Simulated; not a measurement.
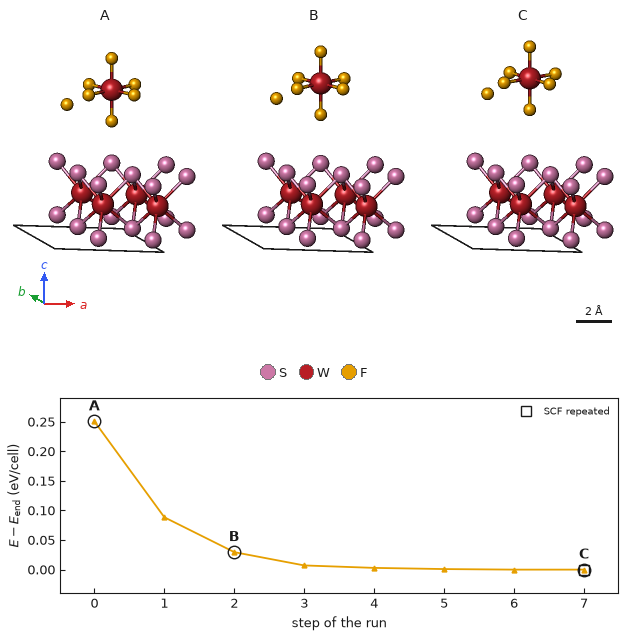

Frames of a constrained relaxation of a slab of composition W$_{5}$S$_{8}$F$_{6}$ (cut from the R3m phase), marked on the history of the run. The picture is a ball-and-stick view of the cell of the calculation, outlined in the plane, without the vacuum (origin shifted), seen slightly off an axis.

Case: 1 WF6 a cell, flat, over a top S site. The slab is the (0 0 1) face of WS2 with WF6 on it. 4 atoms are held fixed.

Theory: DFT PBE+D3(BJ), scalar-relativistic, plane waves, PAW.

Input
```yaml
crystal:
  lattice:
    - [6.3144062686, 0.0, 0.0]
    - [-3.1572031343, 5.4684362384, 0.0]
    - [0.0, 0.0, 24.8452666289]
  atoms:
    - { symbol: S, position: [0.6666666667, 0.3333333333, 0.321992922] }
    - { symbol: S, position: [0.6666666667, 0.8333333333, 0.321992922] }
    - { symbol: S, position: [0.1666666667, 0.3333333333, 0.321992922] }
    - { symbol: S, position: [0.1666666667, 0.8333333333, 0.321992922] }
    - { symbol: W, position: [0.3333333333, 0.1666666667, 0.3854672614] }
    - { symbol: W, position: [0.3333333333, 0.6666666667, 0.3854672614] }
    - { symbol: W, position: [0.8333333333, 0.1666666667, 0.3854672614] }
    - { symbol: W, position: [0.8333333333, 0.6666666667, 0.3854672614] }
    - { symbol: S, position: [0.6666666667, 0.3333333333, 0.4489409518] }
    - { symbol: S, position: [0.6666666667, 0.8333333333, 0.4489409518] }
    - { symbol: S, position: [0.1666666667, 0.3333333333, 0.4489409518] }
    - { symbol: S, position: [0.1666666667, 0.8333333333, 0.4489409518] }
    - { symbol: W, position: [0.1666666667, 0.8333333333, 0.6228171297] }
    - { symbol: F, position: [0.4795666963, 1.1011842386, 0.6228171297] }
    - { symbol: F, position: [-0.146233363, 0.5654824281, 0.6228171297] }
    - { symbol: F, position: [0.0380319985, 1.0399953738, 0.6228171297] }
    - { symbol: F, position: [0.2953013348, 0.6266712929, 0.6228171297] }
    - { symbol: F, position: [0.1666666667, 0.8333333333, 0.6972779929] }
    - { symbol: F, position: [0.1666666667, 0.8333333333, 0.5483562665] }
basis:
  ecutwfc: 420
kpoints:
  mp_grid: { grid: [3, 3, 1] }
hamiltonian:
  xc: pbe
  dispersion: d3bj
scf:
  occupations: { method: gaussian, width: 0.05 }
output:
  forces: true
  eigenvalues: true
relax:
  adjacent_minimum: "off"
  f_tol: 0.04
  max_steps: 100
  constraints: [{ sites: [0, 1, 2, 3] }]
efield:
  axis: 3
  dipole_correction: true
  ramp_width: 0.04
```

Launched with:
```bash
dft run input.yaml --threads 4 --pin off --max-ram 10240MiB --backend cpu --events-out ev --progress --plain --runs-dir out
```

**What happens along the run?**

The energy falls by 0.251 eV per cell of the calculation in 6 accepted moves (7 points after the start). Largest force component: 1.2 eV/Å at the start, 0.038 eV/Å at the end. 1 step only repeated the SCF at the same geometry. The largest moves, 0.71 Å, are those of F14, F15 and F17. F15 goes at 18° to the normal (+c side). Largest moves by element: F 0.71 Å, W 0.68 Å, S 0.01 Å. The lattice vectors keep their values. Some distances before and after: W13–F16 1.850 → 1.856 Å, W13–F14 1.850 → 1.855 Å. The run took 54 s on 4 threads of Intel(R) Xeon(R) 6975P-C (Granite Rapids) (shared host), peak memory 2.1 GiB. From step 0 to 2: W and F atoms move most (0.38 Å), energy −0.221 eV per cell of the calculation. From step 2 to 7: F atoms move most (0.37 Å), energy −29.5 meV per cell of the calculation.

Limits of the set-up: the periodic images lie only 6.3 Å apart, so the values are limited by the cell's size.
